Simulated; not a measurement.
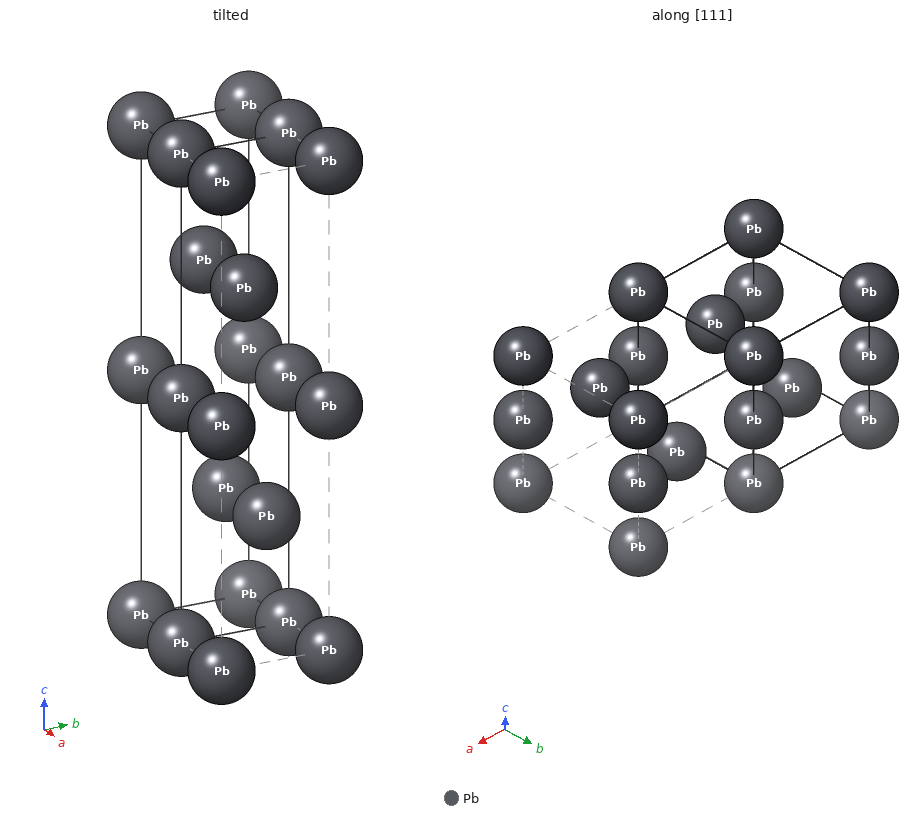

Drawn in the spheres-only manner and seen slightly off an axis and along [111]. One conventional unit cell is drawn solid; the view covers 2×1×1 cells. Cell: a = 3.524 Å, b = 3.524 Å, c = 11.495 Å, α = 90.00°, β = 90.00°, γ = 120.00°.

Characterise what is shown.

The element is lead. Its lattice is primitive hexagonal, its space group P6_3/mmc (No. 194). The prototype is double hexagonal close-packed (α-La type). The cell holds four atoms.

It goes back to a structure listed in the Materials Project. Earlier steps of the study may have refined or changed the cell and positions. It was run through an electronic-structure code as a DFT input.

Cost: the PBEsol single point behind this (4 atoms in its input) needed 3.5 s (wall time) on one thread (processor not recorded). The program was a development build.
